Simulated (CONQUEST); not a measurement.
# Pb (Lead) (P-1) in CONQUEST: convergence with smearing width

Aim: find how far smearing width must go before the results for Pb (Lead) settle, at PBEsol. This setting moves, with any that are tied to it; all else stays.

Everything below comes from runs of CONQUEST 1.3. Logs are shortened: lines on timing, memory, paths and dates and some standing lists are left out, and cuts for length are marked.

### Step 1. The cell of the first run

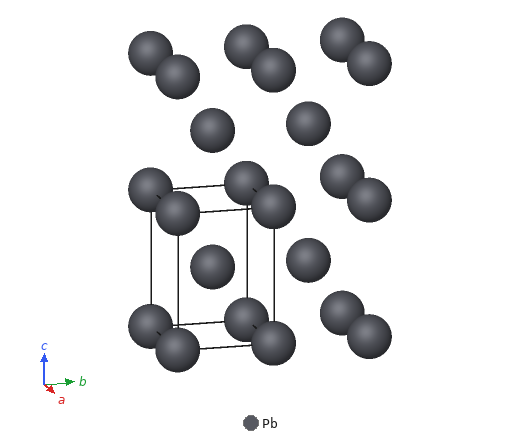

The structure, seen slightly off an axis (lead dark grey).

The cell isn't the ideal one: atoms moved at random.

### Step 2. With smearing width 0.4 eV

Input file Conquest_input:

```
IO.Title Pb
IO.Coordinates coords.dat
IO.FractionalAtomicCoords T
IO.Iprint 2
IO.Iprint_init 1
General.NumberOfSpecies 1
General.PseudopotentialType hamann
AtomMove.TypeOfRun static
AtomMove.FullStress T
Grid.GridCutoff 120
DM.SolutionMethod diagon
Diag.MPMesh T
Diag.GammaCentred T
Diag.MPMeshX 8
Diag.MPMeshY 8
Diag.MPMeshZ 6
Diag.kT 0.01469973
minE.SCTolerance 1e-6
SC.MaxIters 100
IO.AtomChargeOutput T
%block ChemicalSpeciesLabel
1 207.200 Pb
%endblock
```

Input file coords.dat:

```
    6.6144323279     0.0000000000     0.0000000000
    0.0000000000     6.6144323279     0.0000000000
    0.0000000000     0.0000000000     9.3542199059
2
 -0.0032030000  -0.0060150000   0.0031140000 1 T T T
  0.4982510000   0.4992010000   0.5001140000 1 T T T
```

Potentials or basis: PseudoDojo NC PBEsol, DZP, grid cutoff 120 Ha.

Started as:

```
$ OMP_NUM_THREADS=1 Conquest
```

Run time: 40 s. Hardware: 1 thread of Intel Xeon at 2.80GHz (Skylake/Cascade Lake), shared host; peak memory 0.44 GiB.

Results:

```
Free energy            : -3823.8541 eV
Pressure               : 0.8 GPa
Largest force          : 0.044 eV/Å
Band gap on the k mesh : none (metal or under the smearing width)
```

### Step 3. With smearing width 0.3 eV

Conquest_input: that of step 2 with these lines changed.

```diff
@@ -16,3 +16,3 @@
 Diag.MPMeshZ 6
-Diag.kT 0.01469973
+Diag.kT 0.01102480
 minE.SCTolerance 1e-6
```

coords.dat is that of step 2.

Potentials or basis: PseudoDojo NC PBEsol, DZP, grid cutoff 120 Ha.

Started as:

```
$ OMP_NUM_THREADS=1 Conquest
```

It took 41 s on 1 thread of Intel Xeon at 2.80GHz (Skylake/Cascade Lake), shared host; peak memory 0.44 GiB.

Results (log left out):

| Item | Value |
| --- | --- |
| Free energy | -3823.7358 eV |
| Pressure | 0.6 GPa |
| Largest force | 0.044 eV/Å |
| Band gap on the k mesh | none (metal or under the smearing width) |

### Step 4. With smearing width 0.2 eV

Conquest_input: that of step 3 with these lines changed.

```diff
@@ -16,3 +16,3 @@
 Diag.MPMeshZ 6
-Diag.kT 0.01102480
+Diag.kT 0.00734986
 minE.SCTolerance 1e-6
```

coords.dat is that of step 3.

Started as:

```
$ OMP_NUM_THREADS=1 Conquest
```

Wall time 42 s (1 thread of Intel Xeon at 2.80GHz (Skylake/Cascade Lake), shared host); peak memory 0.44 GiB.

The run converged. Its results:

```
Free energy            : -3823.6536 eV
Pressure               : 0.4 GPa
Largest force          : 0.044 eV/Å
Band gap on the k mesh : none (metal or under the smearing width)
```

### Step 5. With smearing width 0.1 eV

Conquest_input: that of step 4 with these lines changed.

```diff
@@ -16,3 +16,3 @@
 Diag.MPMeshZ 6
-Diag.kT 0.00734986
+Diag.kT 0.00367493
 minE.SCTolerance 1e-6
```

coords.dat is that of step 4.

Started as:

```
$ OMP_NUM_THREADS=1 Conquest
```

Wall time 43 s (1 thread of Intel Xeon at 2.80GHz (Skylake/Cascade Lake), shared host); peak memory 0.44 GiB.

Results (log left out):

| Property | Result |
| --- | --- |
| Free energy | -3823.6061 eV |
| Pressure | 0.3 GPa |
| Largest force | 0.046 eV/Å |
| Band gap on the k mesh | none (metal or under the smearing width) |

### Step 6. With smearing width 0.05 eV

Conquest_input: that of step 5 with these lines changed.

```diff
@@ -16,3 +16,3 @@
 Diag.MPMeshZ 6
-Diag.kT 0.00367493
+Diag.kT 0.00183747
 minE.SCTolerance 1e-6
```

coords.dat is that of step 5.

Potentials or basis: PseudoDojo NC PBEsol, DZP, grid cutoff 120 Ha.

Started as:

```
$ OMP_NUM_THREADS=1 Conquest
```

It took 42 s on 1 thread of Intel Xeon at 2.80GHz (Skylake/Cascade Lake), shared host; peak memory 0.44 GiB.

The run converged. Its results:

```yaml
Free_energy: -3823.5929 eV
Pressure: 0.2 GPa
Largest_force: 0.045 eV/Å
Band_gap_on_the_k_mesh: none (metal or under the smearing width)
```

### Step 7. With smearing width 0.025 eV

Conquest_input: that of step 6 with these lines changed.

```diff
@@ -16,3 +16,3 @@
 Diag.MPMeshZ 6
-Diag.kT 0.00183747
+Diag.kT 0.00091873
 minE.SCTolerance 1e-6
```

coords.dat is that of step 6.

Started as:

```
$ OMP_NUM_THREADS=1 Conquest
```

Run time: 42 s. Hardware: 1 thread of Intel Xeon at 2.80GHz (Skylake/Cascade Lake), shared host; peak memory 0.44 GiB.

It converged, with:

| Property | Result |
| --- | --- |
| Free energy | -3823.5886 eV |
| Pressure | 0.1 GPa |
| Largest force | 0.045 eV/Å |
| Band gap on the k mesh | none (metal or under the smearing width) |

### Step 8. With smearing width 0.01 eV

Conquest_input: that of step 7 with these lines changed.

```diff
@@ -16,3 +16,3 @@
 Diag.MPMeshZ 6
-Diag.kT 0.00091873
+Diag.kT 0.00036749
 minE.SCTolerance 1e-6
```

coords.dat is that of step 7.

Started as:

```
$ OMP_NUM_THREADS=1 Conquest
```

Run time: 42 s. Hardware: 1 thread of Intel Xeon at 2.80GHz (Skylake/Cascade Lake), shared host; peak memory 0.44 GiB.

It converged, with:

```yaml
Free_energy: -3823.5869 eV
Pressure: 0.1 GPa
Largest_force: 0.044 eV/Å
Band_gap_on_the_k_mesh: none (metal or under the smearing width)
```

### Step 9. With smearing width 0.005 eV

Conquest_input: that of step 8 with these lines changed.

```diff
@@ -16,3 +16,3 @@
 Diag.MPMeshZ 6
-Diag.kT 0.00036749
+Diag.kT 0.00018375
 minE.SCTolerance 1e-6
```

coords.dat is that of step 8.

Potentials or basis: PseudoDojo NC PBEsol, DZP, grid cutoff 120 Ha.

Started as:

```
$ OMP_NUM_THREADS=1 Conquest
```

The log of the run:

```text
Simulation cell dimensions:     6.6144 a0 x     6.6144 a0 x     9.3542 a0

      Atomic coordinates (a0)
         Atom         X         Y         Z  Species
            1    6.5932    6.5746    0.0291        1
            2    3.2956    3.3019    4.6782        1

         Monkhorst-Pack mesh:   8 x   8 x   6 gamma-centred
        This calculation includes non-local pseudopotentials,
         with a maximum core radius of      7.54117217

    Job title: Pb
    Job to be run: static calculation

    Ground state search:
      Support functions represented with PAO basis
      1:1 PAO to SF mapping
      Non-spin-polarised electrons
      Solving for the K matrix using diagonalisation
      Using Fermi-Dirac smearing

    Integration grid size:     36 x   36 x   48

    Integration grid spacing:  0.184 a0 x 0.184 a0 x 0.195 a0

    Number of species:  1
    --------------------------------------------------------
    |   #  mass (au)  Charge (e)  SF Rad (a0)  NSF  Label  |
    --------------------------------------------------------
    |   1    207.200      14.000        7.795   18  Pb     |
    --------------------------------------------------------
          SCF tolerance:                 0.00000100
          SCF iterations:               100

    LibXC version:  6. 2. 2
    Using the GGA functional Perdew, Burke & Ernzerhof SOL
    Using the GGA functional Perdew, Burke & Ernzerhof SOL

           radial cut-off to be used is taken to be max PAO cut-off radius for this species:    7.541172

           greatest ang. mom. for making density from PAOs:  2
    Minimum blocs/proc is      972. Maximum blocs/proc is      972
    set_atom_dens: In set_atomic_density, electrons :      28.000000000000
 matrix_size & matrix_size_padH =           36          36

    Screened ion int: energy:    -106.234704109932 Ha

    new_SC_potl: Starting.  Tolerance:  0.10000E-05

    PulayMixSC: Starting Pulay mixing, A_up =  0.500 A_dn =  0.500
    PulayMixSC: Spin non-polarised calculation.
          Harris-Foulkes Energy            :      -140.519213089477176 Ha
          GroundState Energy (E-(1/2)TS)   :      -140.519216864721955 Ha
          Free Energy (E-TS)               :      -140.519220639966704 Ha
          DFT Total Energy                 :      -140.511221690903199 Ha
          Total number of electrons        :        27.999999999999737
    PulayMixSC: Pulay iteration     1 residual:              0.13525E-02
          Harris-Foulkes Energy            :      -140.514416322279885 Ha
          GroundState Energy (E-(1/2)TS)   :      -140.514422252023252 Ha
          Free Energy (E-TS)               :      -140.514428181766590 Ha
          DFT Total Energy                 :      -140.514078920272453 Ha
          Total number of electrons        :        28.000023394453386
    PulayMixSC: Pulay iteration     2 residual:              0.28394E-03
          Harris-Foulkes Energy            :      -140.514201535311798 Ha
          GroundState Energy (E-(1/2)TS)   :      -140.514207396710759 Ha
          Free Energy (E-TS)               :      -140.514213258109748 Ha
          DFT Total Energy                 :      -140.514198954057065 Ha
          Total number of electrons        :        28.000035329129783
    PulayMixSC: Pulay iteration     3 residual:              0.85356E-04
          Harris-Foulkes Energy            :      -140.514199377679631 Ha
          GroundState Energy (E-(1/2)TS)   :      -140.514205234488344 Ha
          Free Energy (E-TS)               :      -140.514211091297057 Ha
          DFT Total Energy                 :      -140.514199269140988 Ha
          Total number of electrons        :        28.000041377387095
    PulayMixSC: Pulay iteration     4 residual:              0.37718E-05
          Harris-Foulkes Energy            :      -140.514199157243695 Ha
          GroundState Energy (E-(1/2)TS)   :      -140.514205012818195 Ha
          Free Energy (E-TS)               :      -140.514210868392723 Ha
          DFT Total Energy                 :      -140.514199156067946 Ha
          Total number of electrons        :        28.000041531209394
    PulayMixSC: Pulay iteration     5 residual:              0.62847E-06
    PulayMixSC: Reached SCF tolerance of  0.62847E-06 after      5 iterations
      | Number of electrons      =        28.000042
      |* band energy as 2Tr[K.H] =       -17.971551474587809 Ha
      |  screened ion-ion energy =      -106.234704109931698 Ha
      |  Ha correction           =         0.637636938081498 Ha
      |  XC correction           =       -16.945576178025966 Ha
      | GS Energy as E-(1/2)TS   =      -140.514205012818195 Ha
      | Free Energy as E-TS      =      -140.514210868392723 Ha
      |* Harris-Foulkes energy   =      -140.514199157243695 Ha
      |* DFT total energy        =      -140.514199156067946 Ha
      |  estimated accuracy      =        -0.000000001175749 Ha

    force: Forces on atoms (Ha/a0)
    force:  Atom   X              Y              Z
    force:     1  -0.0002018668  -0.0000079831  -0.0006451179
    force:     2  -0.0003312905  -0.0004199241   0.0006581884

    force: Maximum force :        0.00065819(Ha/a0) on atom         2 in z direction
    force: Force Residual:        0.00076691 Ha/a0
    force: Total stress:         -0.04457620    -0.01015046     0.00082508 GPa
                            -0.01015046    -0.00017433     0.01213962
                             0.00082508     0.01213962    -0.21475516
    force: Average pressure:      0.08650190 GPa

    force: Finished force
    get_E_and_F: Change in energy during last step of electronic optimisation:  0.22044E-06

    BIBLIOGRAPHY: Please consider citing the following references in the conquest.bib file

    CONQUEST:         Bowler2002pt, Miyazaki2004, Nakata2020
    Basis:            Bowler2019
    DM:               Bowler:2006xr
    Pseudopotentials: Hamann2013, Bowler2019
    XC references from LibXC:
```

It took 42 s on 1 thread of Intel Xeon at 2.80GHz (Skylake/Cascade Lake), shared host; peak memory 0.44 GiB.

Results:

| Item | Value |
| --- | --- |
| Free energy | -3823.5865 eV |
| Pressure | 0.1 GPa |
| Largest force | 0.044 eV/Å |
| Band gap on the k mesh | none (metal or under the smearing width) |

### Step 10. Result

```
smearing width  energy less the tightest run, at zero smearing (meV/atom)  pressure (GPa)  largest force (eV/Å)  SCF cycles  CPU time (s)  peak memory (GiB)
        0.4 eV                                                       2.75            0.84                 0.044           5            40               0.44
        0.3 eV                                                       0.32            0.59                 0.044           5            41               0.44
        0.2 eV                                                      -1.47            0.41                 0.044           5            42               0.44
        0.1 eV                                                      -1.85            0.28                 0.046           5            43               0.44
       0.05 eV                                                      -0.74            0.19                 0.045           5            42               0.44
      0.025 eV                                                      -0.27            0.13                 0.045           5            42               0.44
       0.01 eV                                                      -0.05            0.10                 0.044           5            42               0.44
      0.005 eV                                                       0.00            0.09                 0.044           5            42               0.44
```

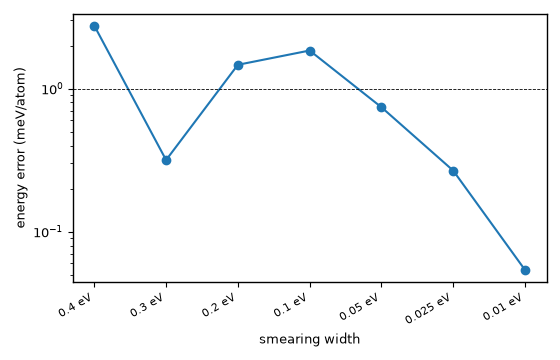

Size of the energy error against the tightest run, which is left out; errors under 0.01 meV/atom are drawn at 0.01, and the dashed line marks 1 meV/atom.

Against the tightest run, the energy stays within 1 meV/atom from 0.05 eV on; the pressure stays within 0.1 GPa from 0.025 eV on; the largest force stays within 0.005 eV/Å from 0.4 eV on. Narrower smearing needs a denser k mesh, so at a fixed mesh the narrowest width isn't the most accurate. The tightest run that finished is the yardstick and may itself not be fully converged.

Caveats: the basis of atomic orbitals isn't converged, which shifts pressures, moduli and gaps.
